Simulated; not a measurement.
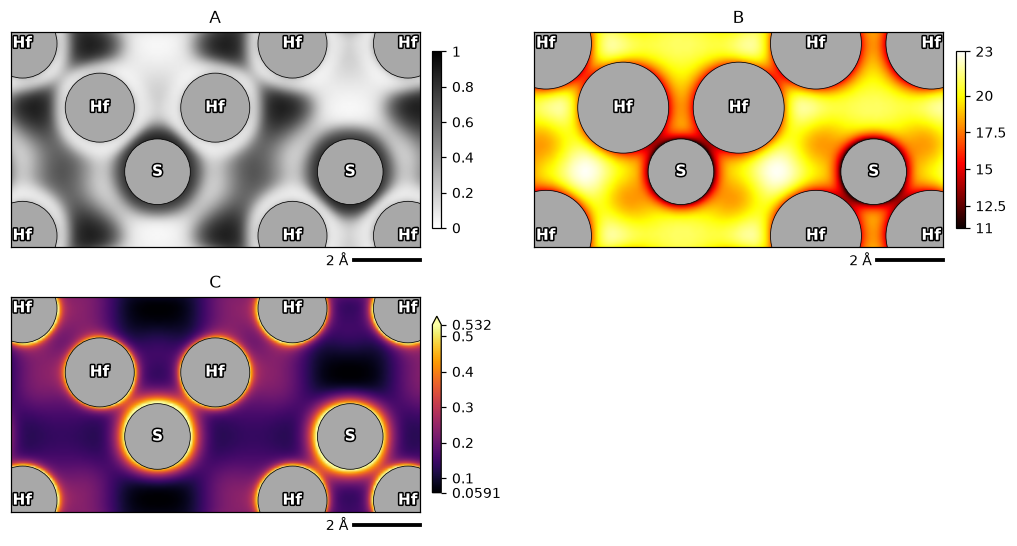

Hf2S: 3 fields on the (110) plane of the conventional cell, with unlabelled colour scales. Grey discs cover the atomic cores.

Space group P6₃/mmc; a cell that goes back to a database of computed crystals (as listed there, or changed since), not necessarily the ambient phase.

The calculation used DFT r2SCAN, scalar-relativistic, plane waves, PAW.

### The panels show electron localisation function, electrostatic potential energy of an electron and valence pseudo-density in some order. Assign them.

Panel A: electron localisation function. Panel B: electrostatic potential energy of an electron (low next to the atoms, rising into the space between them). Panel C: valence pseudo-density. From the grid: Hf–S (2.62 Å): ρ is about 0.36 e/Å³ halfway; the ELF peaks at about 0.85 in the valence shell of S, 0.8 Å from its nucleus, and is about 0.30 at the midpoint; no shared electron pair shows on this line. Hf–Hf (3.05 Å): the density is about 0.21 e/Å³ at the midpoint; the ELF is about 0.25 at the midpoint: no shared electron pair shows on this line.

Run time: a run of the r2SCAN single point behind this (6 atoms in its input) took 43 s on one thread of Intel Xeon Platinum 8488C (Sapphire Rapids), with a peak memory of 0.92 GiB. The host was shared, so the time is rough. The program was a development build.
